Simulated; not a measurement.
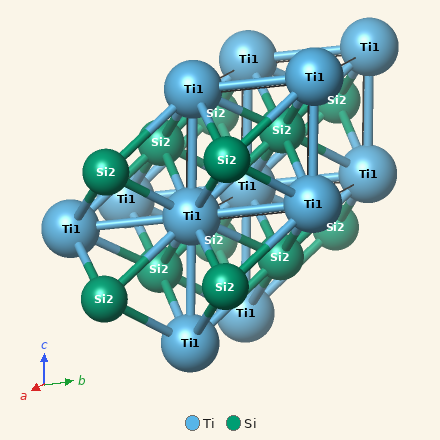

The system is TiSi (Amm2, No. 38; 2 atoms in the cell); the picture shows the reference structure. The cell is strained homogeneously, by one strain along x and y and another along z, with fractional coordinates fixed (x along [1 0 0], z along [0 0 1] of the conventional cell). The first coordinate is: strain along x and y; the second: strain along z. The scan uses a 5 × 5 grid. At 3 points there is no value. Energies are in meV/atom, from the lowest grid point. The reference cell is the one listed in the database, not relaxed at this level. Level of theory: DFT PBEsol, scalar-relativistic, plane waves, PAW. Settings: cutoff 420 eV, k-mesh 12×18×18 in the order of the run's cell vectors, gaussian smearing 0.15 eV, no spin polarisation.

Its coordinates:

```yaml
crystal:
  lattice:
    - [3.79895, 0.00000, 0.00000]
    - [0.00000, 1.80670, 2.13948]
    - [0.00000, -1.80670, 2.13948]
  atoms:
    - { symbol: Ti, position: [0.00000, 0.04484, 0.04484] }
    - { symbol: Si, position: [0.50000, 0.55666, 0.55666] }
```

Range: strain along x and y from −5.0 to 5.0 %; strain along z from −5.0 to 5.0 %.

Predict the map.

The lowest grid point is at strain along x and y = 0.0 %, strain along z = −2.5 %. It is the only kind of minimum in the scanned range. The highest grid point, strain along x and y = 5.0 %, strain along z = 5.0 %, lies 185 meV/atom above the lowest.

| strain along z ↓, strain along x and y → | −5.0 | −2.5 | 0.0 | 2.5 | 5.0 |
| --- | --- | --- | --- | --- | --- |
| 5.0 | 62 | 30 | 46 | 100 | 185 |
| 2.5 | 59 | – | 24 | – | 146 |
| 0.0 | 64 | 11 | 8 | 45 | 112 |
| −2.5 | 79 | 14 | 0 | – | 83 |
| −5.0 | 106 | 28 | 1 | 14 | 59 |

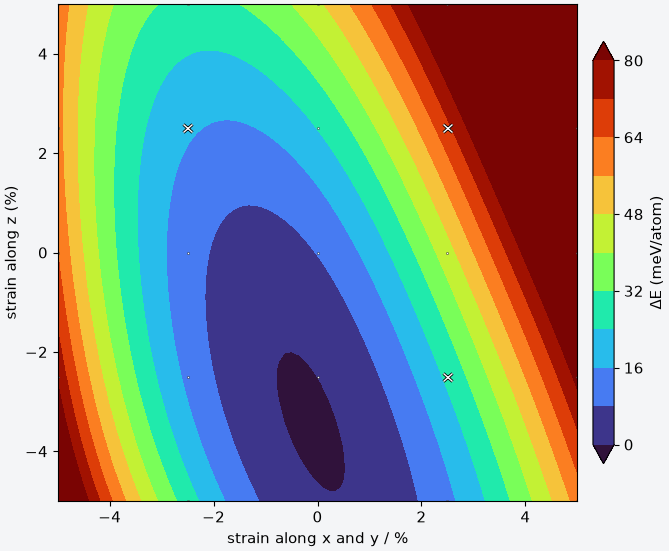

The picture shows filled contours, crosses at grid points without a value, dots at the grid points, one colour for all values above the top of the scale. Between grid points the surface is interpolated.
